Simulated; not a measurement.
```yaml
crystal:
  lattice:
    - [-5.50512, 5.50512, -5.50512]
    - [5.50512, -5.50512, -5.50512]
    - [-5.50512, -5.50512, 5.50512]
  atoms:
    - { symbol: Ga, position: [0.99660, 0.24940, 0.74772] }
    - { symbol: Ga, position: [0.74604, 0.24921, 0.99772] }
    - { symbol: Ga, position: [0.50950, 0.24954, 0.25163] }
    - { symbol: Ga, position: [0.25000, 0.99616, 0.74758] }
    - { symbol: Ga, position: [0.24995, 0.24908, 0.51040] }
    - { symbol: Ga, position: [0.99181, 0.99119, 0.99346] }
    - { symbol: Ga, position: [0.74641, 0.99592, 0.25139] }
    - { symbol: Ga, position: [0.50067, 0.75342, 0.75528] }
    - { symbol: Ga, position: [0.50372, 0.99906, 0.50499] }
    - { symbol: Ga, position: [0.24994, 0.74605, 0.99729] }
    - { symbol: Ga, position: [0.99636, 0.74557, 0.25156] }
    - { symbol: Ga, position: [0.75384, 0.49983, 0.75506] }
    - { symbol: Ga, position: [0.75401, 0.75348, 0.50222] }
    - { symbol: Ga, position: [0.50370, 0.50309, 0.00123] }
    - { symbol: Ga, position: [0.24991, 0.50933, 0.25108] }
    - { symbol: Ga, position: [0.00016, 0.50317, 0.50509] }
    - { symbol: P, position: [0.99999, 0.49933, 0.75130] }
    - { symbol: P, position: [0.75012, 0.49935, 0.00129] }
    - { symbol: P, position: [0.50876, 0.50827, 0.25170] }
    - { symbol: P, position: [0.25012, 0.24970, 0.75856] }
    - { symbol: P, position: [0.25037, 0.50807, 0.50976] }
    - { symbol: P, position: [0.99153, 0.24945, 0.99307] }
    - { symbol: P, position: [0.75735, 0.24953, 0.25149] }
    - { symbol: P, position: [0.49978, 0.99927, 0.75127] }
    - { symbol: P, position: [0.50849, 0.24923, 0.50980] }
    - { symbol: P, position: [0.25017, 0.99179, 0.99330] }
    - { symbol: P, position: [0.99189, 0.99107, 0.25150] }
    - { symbol: P, position: [0.74369, 0.74298, 0.74509] }
    - { symbol: P, position: [0.75013, 0.99943, 0.50139] }
    - { symbol: P, position: [0.50007, 0.74952, 0.00131] }
    - { symbol: P, position: [0.25000, 0.75703, 0.25107] }
    - { symbol: P, position: [0.00009, 0.74954, 0.50168] }
    - { symbol: P, position: [0.25200, 0.25214, 0.25329] }
```

Spin-polarised.

Level of theory: DFT PBE, scalar-relativistic, plane waves, PAW.

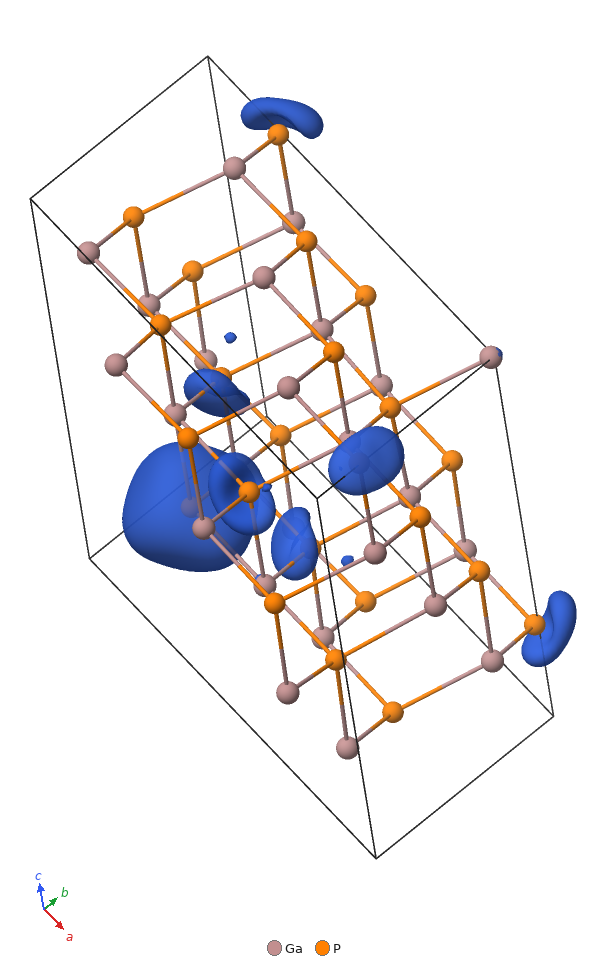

Ga$_{16}$P$_{17}$ (cell with a defect). Isosurface of the spin density at +0.03 e/Å³ (blue), seen slightly off an axis. Sticks mark near contacts.

In a PAW calculation such maps are meaningful between the atoms, not at the nuclei.

### Which atoms carry the moments, and with what signs?

The largest spin moments sit on P: +0.7 μB in one cell of 33 atoms, with smaller moments on other sites: P (up to +0.09 μB): with much of the spin spread outside that site. The cell of the calculation (33 atoms) carries 3.0 μB of net spin moment.

Timing: the PBE relaxation behind this (33 atoms in its input) needed 1.9 min of wall time on 4 threads of Intel Xeon 6975P-C (Granite Rapids), with a peak memory of 2.7 GiB. Command: `dft run input.yaml --threads 4 --pin off --max-ram 10240MiB --backend cpu --events-out ev --progress --plain --runs-dir out`. The host was shared, and the program was a development build.
